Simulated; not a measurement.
Consider Cd.

```yaml
crystal:
  lattice:
    - [4.53629, 0.00000, 0.00000]
    - [0.00000, 4.53629, 0.00000]
    - [0.00000, 0.00000, 4.53629]
  atoms:
    - { symbol: Cd, position: [0.00000, 0.00000, 0.00000] }
    - { symbol: Cd, position: [0.50000, 0.50000, 0.00000] }
    - { symbol: Cd, position: [0.50000, 0.00000, 0.50000] }
    - { symbol: Cd, position: [0.00000, 0.50000, 0.50000] }
```

Space group Fm-3m; a structure from a database of computed crystals, not necessarily the ambient phase; changed on purpose from its base cell (strained, and its atoms moved where the space group lets them); computed pressure about −4 GPa in this cell.

Method: DFT PBEsol, scalar-relativistic, plane waves, PAW.

What will maps of the valence pseudo-density and electron localisation function show?

Answer. Cd–Cd (3.21 Å): ρ at the midpoint is about 0.14 e/Å³; the ELF is about 0.20 at the midpoint (no shared electron pair shows on this line).

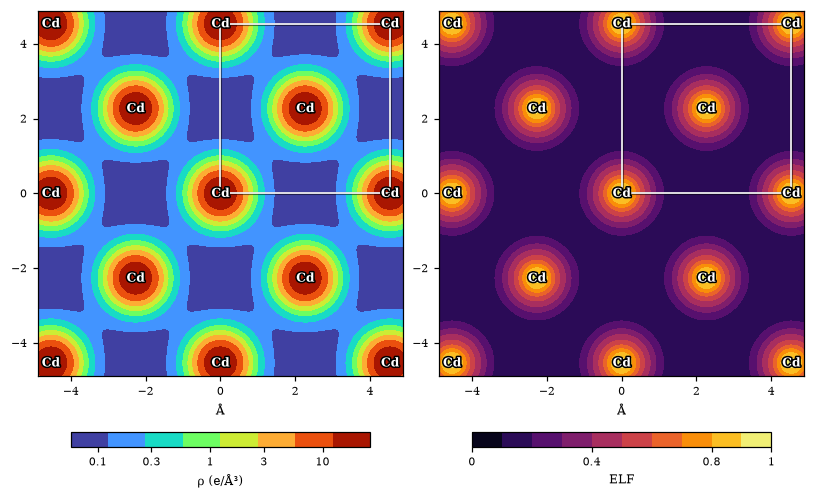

Computed valence pseudo-density and electron localisation function on the (100) plane of the conventional cell, in this order. 

The PBEsol single point behind this took 1.8 s (wall time) on one thread (processor not recorded). The command was `dft run input.yaml --threads 1 --pin off --max-ram 1331MiB --backend cpu --events-out ev --progress --plain --runs-dir out`. The program was a development build.
